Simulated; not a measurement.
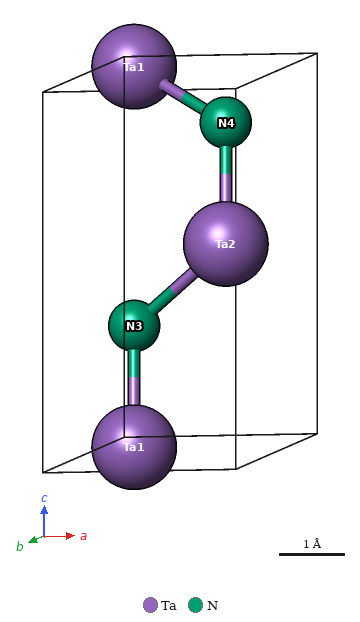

Figure 1. The starting structure (ball-and-stick view of the cell of the calculation, seen at an oblique angle; atoms are numbered from 1 in the order of the input).

# Geometry relaxation of TaN (part 1 of 2)

TaN (4 atoms in the cell), computed with DFT PBE, scalar-relativistic, plane waves, PAW, no spin polarisation.

The structure derives from an entry of the Crystallography Open Database. It belongs to a series of runs on one base structure; here: volume × 0.88, shape and atoms relaxed. Figures and captions count atoms from 1; the log counts them from 0 in places.

## Log
```
Engine: dft, x86_64-unknown-linux-gnu
Pseudopotentials: kind: paw
Pseudopotential: Ta, paw, valence charge 13, recommended cutoff 420 eV (normal), Ta.paw
Pseudopotential: N, paw, valence charge 5, recommended cutoff 420 eV (normal), N.paw
Functional definition: PBE
  parameter kappa = 0.804
  parameter beta = 0.06672455060314922
  exchange = pbe_x(kappa = kappa, mu = beta*pi^2/3)
  correlation = pbe_c(beta = beta)
Crystal: 4 atoms, lattice volume = 46.221 Å³
Basis set: ecut = 420 eV, 859 PW (Γ), exchange–correlation on 40×40×80 points (8 copies of the dense FFT grid, shifted against one another)
Bands: 22, of which v1, the nominal top of the filled ones, is band 18 counted from 1 (17 counted from 0)
Symmetry: 12 space group operations
Space group: P63mc (ITA 186), of the structure as read, at distance tolerance 3.6e-5 Å
k-points: 185 of 2592 (time reversal used)
Non-local potential: Ta, projectors of the file, l = 0: 3, l = 1: 2, l = 2: 2, l = 3: 1
Non-local potential: N, projectors of the file, l = 0: 2, l = 1: 2, l = 2: 1
PAW form: soft (Blöchl's): semilocal exchange-correlation on the pseudo side does not see the compensation charge
PAW one-centre angular grid: Ta, 590 points (default); XC on 64 Gauss nodes
PAW one-centre angular grid: N, 110 points (default); XC on 64 Gauss nodes
Initial density: superposition of atomic densities (neutral atoms: chi_scale 0, normalization atom), corrected by the library's trained network
Initial wavefunctions: pseudopotential atomic-orbital guess
Functional: x = pbe(κ = 0.804, μ = 0.2195149727645171), c = pbe(β = 0.06672455060314922)
SCF iter   1: F=—  HF=-20634.858896 eV  |F-HF|=—  |Δ(HF+E_count)|=         —  Δρ=1.05e-2  dr2=3.38e-2  ethr=1.77e-3  ⟨swp⟩=5.1  Hψ=18406  notcnv=0
preconditioner: auto → Kerker (q_TF=auto, 2.617 Å⁻¹)  [metal: Δε(μ)=0.016 eV  Ē_g=9.140 eV  σ=0.100 eV  W_gap=0.09  n_scr=10 (ndim 8)  ℏωp=24.4 eV  f_vac=0.000  D(μ)=0.76/eV (n_scr^D=2)]
SCF iter   2: F=—  HF=-20634.855454 eV  |F-HF|=—  |Δ(HF+E_count)|=   3.44e-3  Δρ=5.48e-3  dr2=8.26e-3  ethr=9.39e-5  ⟨swp⟩=1.0  Hψ=5550  notcnv=0
SCF iter   3: F=—  HF=-20634.854945 eV  |F-HF|=—  |Δ(HF+E_count)|=   5.09e-4  Δρ=1.70e-3  dr2=1.31e-3  ethr=2.30e-5  ⟨swp⟩=2.9  Hψ=6808  notcnv=0
SCF iter   4: F=—  HF=-20634.854759 eV  |F-HF|=—  |Δ(HF+E_count)|=   1.86e-4  Δρ=4.07e-4  dr2=4.11e-5  ethr=3.64e-6  ⟨swp⟩=2.0  Hψ=5553  notcnv=0
SCF iter   5: F=—  HF=-20634.854601 eV  |F-HF|=—  |Δ(HF+E_count)|=   1.58e-4  Δρ=5.02e-5  dr2=9.92e-7  ethr=1.14e-7  ⟨swp⟩=2.6  Hψ=6583  notcnv=0
SCF iter   6: F=-20634.854601 eV  HF=-20634.854601 eV  |F-HF|=2.51e-10  |Δ(HF+E_count)|=   3.66e-7  Δρ=1.21e-5  dr2=7.22e-8  ethr=2.78e-10  ⟨swp⟩=9.9  Hψ=29446  notcnv=0
SCF 1 converged in 6 iterations: F = -20634.854601 eV  dr2 = 7.22e-8
  greatest PAW one-centre occupation: 1.000 electrons in one spin orbital (limit 2), on the Ta atom at site 1 (counted from 0), in its partial waves of l = 0
relax step   1: F+E_penalty+E_count = -20634.85460120 eV  Δ(F+E_penalty+E_count) = +0.000e0 eV  max|allowed force component| = 2.422e-2 eV/Å  Δτ_max = 0.0000 Å  P = +39.899 GPa  Ω = 46.221 Å³  fix = [volume]  reactions: volume +39.899 GPa  (6 SCF iters, dr2 threshold 1.00e-7 eV, accepted)
Basis set: ecut = 420 eV, 861 PW (Γ), exchange–correlation on 40×40×80 points (8 copies of the dense FFT grid, shifted against one another)
Initial density: handed on by an earlier stage of this run
Initial wavefunctions: those handed on with the density
iter 1 solved again at ethr=3.93e-6 eV; its pass at ethr=3.10e-3 eV (dr2=1.41e-3 eV) is discarded
SCF iter   1: F=—  HF=-20634.860030 eV  |F-HF|=—  |Δ(HF+E_count)|=         —  Δρ=1.87e-3  dr2=1.44e-3  ethr=3.93e-6  ⟨swp⟩=2.2  Hψ=25709  notcnv=0
preconditioner: auto → Kerker (q_TF=auto, 2.617 Å⁻¹)  [metal: Δε(μ)=0.021 eV  Ē_g=9.118 eV  σ=0.100 eV  W_gap=0.12  n_scr=10 (ndim 8)  ℏωp=24.4 eV  f_vac=0.000  D(μ)=0.71/eV (n_scr^D=2)]
SCF iter   2: F=—  HF=-20634.859706 eV  |F-HF|=—  |Δ(HF+E_count)|=   3.24e-4  Δρ=8.40e-4  dr2=2.44e-4  ethr=3.93e-6  ⟨swp⟩=2.0  Hψ=5217  notcnv=0
SCF iter   3: F=—  HF=-20634.859459 eV  |F-HF|=—  |Δ(HF+E_count)|=   2.47e-4  Δρ=3.07e-4  dr2=4.52e-5  ethr=6.76e-7  ⟨swp⟩=2.6  Hψ=6809  notcnv=0
SCF iter   4: F=—  HF=-20634.859444 eV  |F-HF|=—  |Δ(HF+E_count)|=   1.40e-5  Δρ=5.76e-5  dr2=1.24e-6  ethr=1.26e-7  ⟨swp⟩=2.2  Hψ=5899  notcnv=0
SCF iter   5: F=-20634.859444 eV  HF=-20634.859444 eV  |F-HF|=2.74e-9  |Δ(HF+E_count)|=   3.04e-7  Δρ=9.93e-6  dr2=3.35e-8  ethr=1.11e-9  ⟨swp⟩=10.3  Hψ=31016  notcnv=0
SCF 2 converged in 5 iterations: F = -20634.859444 eV  dr2 = 3.35e-8
relax step   2: F+E_penalty+E_count = -20634.85944416 eV  Δ(F+E_penalty+E_count) = -4.843e-3 eV  max|allowed force component| = 8.298e-2 eV/Å  Δτ_max = 0.0038 Å  P = +38.969 GPa  Ω = 46.221 Å³  fix = [volume]  reactions: volume +38.969 GPa  (5 SCF iters, dr2 threshold 4.00e-7 eV, accepted)
iter 1 solved again at ethr=1.76e-7 eV; its pass at ethr=3.10e-3 eV (dr2=6.33e-5 eV) is discarded
SCF iter   1: F=—  HF=-20634.859943 eV  |F-HF|=—  |Δ(HF+E_count)|=         —  Δρ=3.96e-4  dr2=6.16e-5  ethr=1.76e-7  ⟨swp⟩=2.1  Hψ=24086  notcnv=0
preconditioner: auto → Kerker (q_TF=auto, 2.617 Å⁻¹)  [metal: Δε(μ)=0.016 eV  Ē_g=9.118 eV  σ=0.100 eV  W_gap=0.09  n_scr=10 (ndim 8)  ℏωp=24.4 eV  f_vac=0.000  D(μ)=0.67/eV (n_scr^D=2)]
SCF iter   2: F=—  HF=-20634.859749 eV  |F-HF|=—  |Δ(HF+E_count)|=   1.93e-4  Δρ=2.02e-4  dr2=1.43e-5  ethr=1.71e-7  ⟨swp⟩=2.3  Hψ=5637  notcnv=0
SCF iter   3: F=—  HF=-20634.859746 eV  |F-HF|=—  |Δ(HF+E_count)|=   3.61e-6  Δρ=6.65e-5  dr2=2.35e-6  ethr=3.98e-8  ⟨swp⟩=2.9  Hψ=6732  notcnv=0
SCF iter   4: F=-20634.859745 eV  HF=-20634.859745 eV  |F-HF|=1.73e-8  |Δ(HF+E_count)|=   6.59e-7  Δρ=1.40e-5  dr2=6.49e-8  ethr=1.11e-9  ⟨swp⟩=7.1  Hψ=28187  notcnv=0
SCF 3 converged in 4 iterations: F = -20634.859745 eV  dr2 = 6.49e-8
relax step   3: F+E_penalty+E_count = -20634.85974500 eV  Δ(F+E_penalty+E_count) = -3.008e-4 eV  max|allowed force component| = 4.144e-2 eV/Å  Δτ_max = 0.0015 Å  P = +38.823 GPa  Ω = 46.221 Å³  energy of the carried Pulay correction = +4.245e-17 eV  fix = [volume]  reactions: volume +38.823 GPa  (4 SCF iters, dr2 threshold 4.00e-7 eV, accepted)
iter 1 solved again at ethr=4.00e-8 eV; its pass at ethr=3.10e-3 eV (dr2=1.44e-5 eV) is discarded
SCF iter   1: F=—  HF=-20634.859990 eV  |F-HF|=—  |Δ(HF+E_count)|=         —  Δρ=1.97e-4  dr2=1.43e-5  ethr=4.00e-8  ⟨swp⟩=2.0  Hψ=24079  notcnv=0
preconditioner: auto → Kerker (q_TF=auto, 2.617 Å⁻¹)  [metal: Δε(μ)=0.021 eV  Ē_g=9.115 eV  σ=0.100 eV  W_gap=0.11  n_scr=10 (ndim 8)  ℏωp=24.4 eV  f_vac=0.000  D(μ)=0.64/eV (n_scr^D=2)]
SCF iter   2: F=—  HF=-20634.859805 eV  |F-HF|=—  |Δ(HF+E_count)|=   1.85e-4  Δρ=1.12e-4  dr2=4.82e-6  ethr=3.98e-8  ⟨swp⟩=2.2  Hψ=6801  notcnv=0
SCF iter   3: F=—  HF=-20634.859804 eV  |F-HF|=—  |Δ(HF+E_count)|=   1.41e-6  Δρ=2.17e-5  dr2=2.59e-7  ethr=1.34e-8  ⟨swp⟩=2.0  Hψ=5812  notcnv=0
SCF iter   4: F=-20634.859804 eV  HF=-20634.859804 eV  |F-HF|=4.67e-9  |Δ(HF+E_count)|=   5.53e-8  Δρ=8.16e-6  dr2=2.17e-8  ethr=3.01e-10  ⟨swp⟩=8.5  Hψ=25092  notcnv=0
SCF 4 converged in 4 iterations: F = -20634.859804 eV  dr2 = 2.17e-8
  greatest PAW one-centre occupation: 1.000 electrons in one spin orbital (limit 2), on the Ta atom at site 0 (counted from 0), in its partial waves of l = 0
relax step   4: F+E_penalty+E_count = -20634.85980375 eV  Δ(F+E_penalty+E_count) = -5.875e-5 eV  max|allowed force component| = 8.215e-4 eV/Å  Δτ_max = 0.0008 Å  P = +38.794 GPa  Ω = 46.221 Å³  fix = [volume]  reactions: volume +38.794 GPa  (4 SCF iters, dr2 threshold 1.08e-7 eV, accepted)
Basis set: ecut = 420 eV, 861 PW (Γ), exchange–correlation on 40×40×90 points (8 copies of the dense FFT grid, shifted against one another)
Initial wavefunctions: pseudopotential atomic-orbital guess (no wavefunctions were taken with the density)
iter 1 solved again at ethr=1.37e-8 eV; its pass at ethr=3.10e-3 eV (dr2=4.94e-6 eV) is discarded
SCF iter   1: F=—  HF=-20634.859900 eV  |F-HF|=—  |Δ(HF+E_count)|=         —  Δρ=1.23e-4  dr2=2.80e-7  ethr=1.37e-8  ⟨swp⟩=3.8  Hψ=31183  notcnv=0
SCF iter   2: F=—  HF=-20634.859913 eV  |F-HF|=—  |Δ(HF+E_count)|=   1.32e-5  Δρ=6.31e-5  dr2=7.90e-8  ethr=7.79e-10  ⟨swp⟩=1.3  Hψ=4413  notcnv=0
SCF iter   3: F=—  HF=-20634.859919 eV  |F-HF|=—  |Δ(HF+E_count)|=   5.10e-6  Δρ=2.57e-6  dr2=2.25e-9  ethr=2.19e-10  ⟨swp⟩=2.0  Hψ=5554  notcnv=0
SCF iter   4: F=—  HF=-20634.859919 eV  |F-HF|=—  |Δ(HF+E_count)|=   1.52e-9  Δρ=1.27e-6  dr2=3.86e-10  ethr=6.25e-12  ⟨swp⟩=2.0  Hψ=5743  notcnv=0
SCF iter   5: F=-20634.859919 eV  HF=-20634.859919 eV  |F-HF|=7.28e-12  |Δ(HF+E_count)|=   1.40e-9  Δρ=2.22e-7  dr2=1.11e-11  ethr=1.00e-12  ⟨swp⟩=6.0  Hψ=19658  notcnv=0
SCF 5 converged in 5 iterations: F = -20634.859919 eV  dr2 = 1.11e-11
relax step   5: F+E_penalty+E_count = -20634.85991857 eV  Δ(F+E_penalty+E_count) = -1.148e-4 eV  max|allowed force component| = 5.696e-4 eV/Å  Δτ_max = 0.0000 Å  P = +38.795 GPa  Ω = 46.221 Å³  fix = [volume]  reactions: volume +38.795 GPa  stress off target by 3.43e-2 GPa on what of the cell is left free  SCF on the basis re-selected at this cell (its energy is not comparable with the rows above)  (5 SCF iters)
```

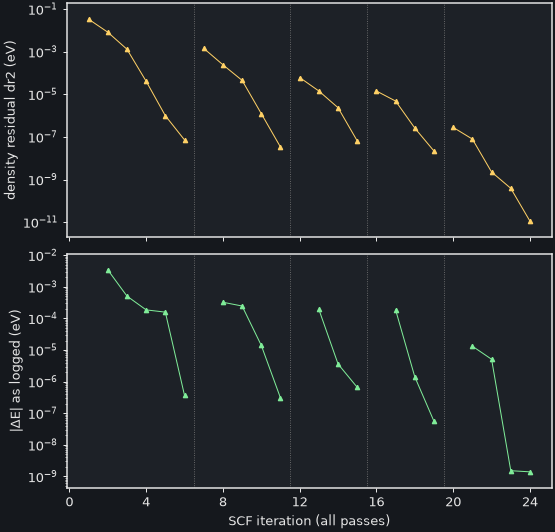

Figure 2. Convergence of the self-consistent field: density residual dr2 and size of the energy change against the SCF iteration. The dotted lines part the SCF passes of the relaxation: geometry steps, rejected trials and re-solves on a re-selected basis. The 5 passes take 4 to 6 iterations each, 24 in all.

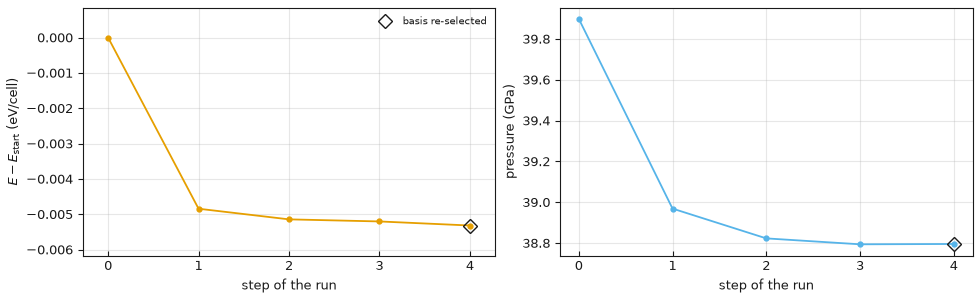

Figure 3. Progress of the relaxation, step by step (the first geometry is step 0 here and step 1 in the log).

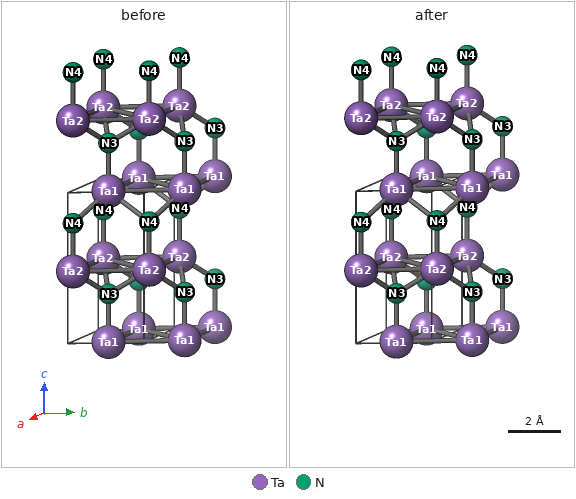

Figure 4. Before (left) and after (right) the relaxation, at one scale (ball-and-stick view of the cell of the calculation, repeated 2 × 2 × 2, seen slightly off an axis). The largest moves relative to the cell, 0.006 Å, are those of Ta1, Ta2, N3 and N4. By element the largest moves are N 0.006 Å, Ta 0.006 Å. The drawn cell changes at constant volume: a 2.986 → 2.973 Å (−0.5 %), b 2.987 → 2.973 Å (−0.5 %), c 5.984 → 6.038 Å (+0.9 %). Among the contacts that change: Ta1–Ta1 2.987 → 2.973 Å, Ta1–N4 2.036 → 2.042 Å, Ta1–N3 1.909 → 1.914 Å. The space group stays P6_3mc (No. 186). Over 3 geometry steps the energy falls by 5.2 meV per cell of the calculation. Largest force component: 0.024 eV/Å at the start, 0.00057 eV/Å at the end. Pressure: 39.90 GPa at the start and 38.80 GPa at the end. A last SCF at the same geometry on a re-selected plane-wave basis shifts the energy by −0.1 meV per cell of the calculation. (Atoms are counted from 1 in the order of the input.)

Time and hardware: the PBE fixed-volume relaxation behind this (4 atoms in its input) needed 67 s of wall time on one thread of AMD EPYC 7R43 (Zen 3), with a peak memory of 0.54 GiB. Launch command: `dft run input.yaml --threads 1 --pin off --max-ram 2560MiB --backend cpu --events-out ev --progress --plain --runs-dir out`. The host was shared, so the time is rough. The program was a development build.
